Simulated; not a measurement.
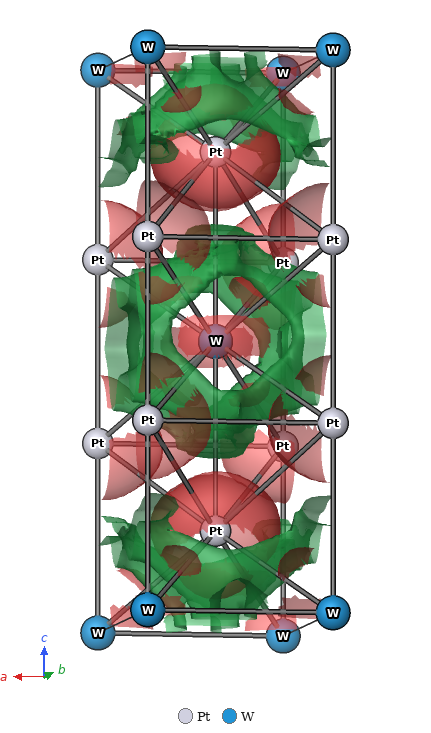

Figure 1: Pt₂W. Deformation density (self-consistent density less superposed neutral spherical atoms): green surfaces at +0.05 and red ones at −0.05 e/Å³, in the conventional cell seen at an oblique angle (the regions close to the nuclei are left out). Cores are masked to 0.9 Å (Pt) and 1.0 Å (W).

Space group Immm; the calculation finds a residual pressure of about 5 GPa at this fixed cell. The cell comes from a database of computed structures, not from a measurement.

Computed with an electronic-structure code, DFT PBE, scalar-relativistic, plane waves, PAW.

In a PAW calculation such maps are meaningful between the atoms, not at the nuclei.

Q: What does the deformation density say about the bonding?

A: Pt–Pt (2.71 Å): Δρ is +0.03 e/Å³ at the midpoint. W–W (2.77 Å): Δρ is +0.09 e/Å³ at the midpoint, where it peaks: a build-up of bond charge. Pt–W (2.77 Å): Δρ is +0.06 e/Å³ at the midpoint. Over the whole cell, outside the masked cores, the largest gain, 0.09 e/Å³, lies 1.4 Å from a tungsten nucleus, and the largest loss lies at the edge of the masked core of Pt. The rearranged charge, half the integral of |Δρ|, is about 0.33 e an atom. Bader charges: Pt −0.55 and W +1.10 e. Among metals such charges hang on how the charge between the atoms is shared out.

Q: Does the calculation give a gap?

A: It is a metal at this level of theory.

Run time: 62 s on 1 thread of Arm Neoverse V1, on a shared host, peak memory 0.65 GiB.
